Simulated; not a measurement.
System: TaO₂, space group P4_2/mnm (No. 136).

The cell holds 6 atoms.

How it was computed, with an electronic-structure code: volume and cell lengths of one structure relaxed by several density functionals; plane waves with PAW datasets, Γ-centred k mesh. All runs: no spin polarisation.

| setting | value |
| --- | --- |
| occupations | Gaussian |
| smearing width | 0.1 eV |

The space group named is that of the starting cell.

Predict the volume by functional. The cases: PBE+D3(BJ); PBE; PBEsol.

PBEsol gives 11.646 Å³/atom, PBE+D3(BJ) 11.813 Å³/atom and PBE 11.971 Å³/atom.

```
functional  volume (Å³/atom)
PBE+D3(BJ)            11.813
       PBE            11.971
    PBEsol            11.646
```

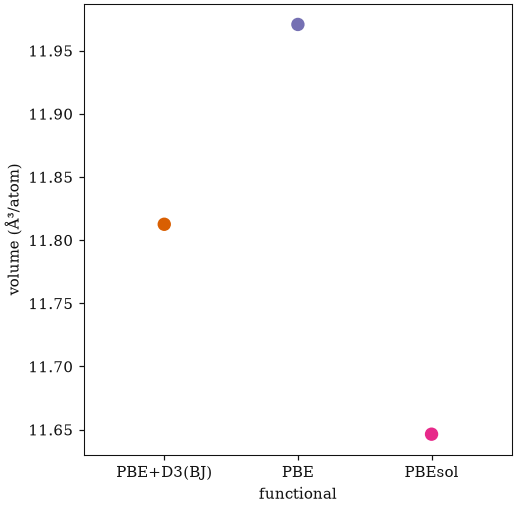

Timing: 3 of the runs behind this (inputs of 6 atoms) took 1.7 to 2.3 min of wall time each, on one thread of Intel Xeon at 2.7 GHz. The hosts were shared with other jobs. The program was a development build.
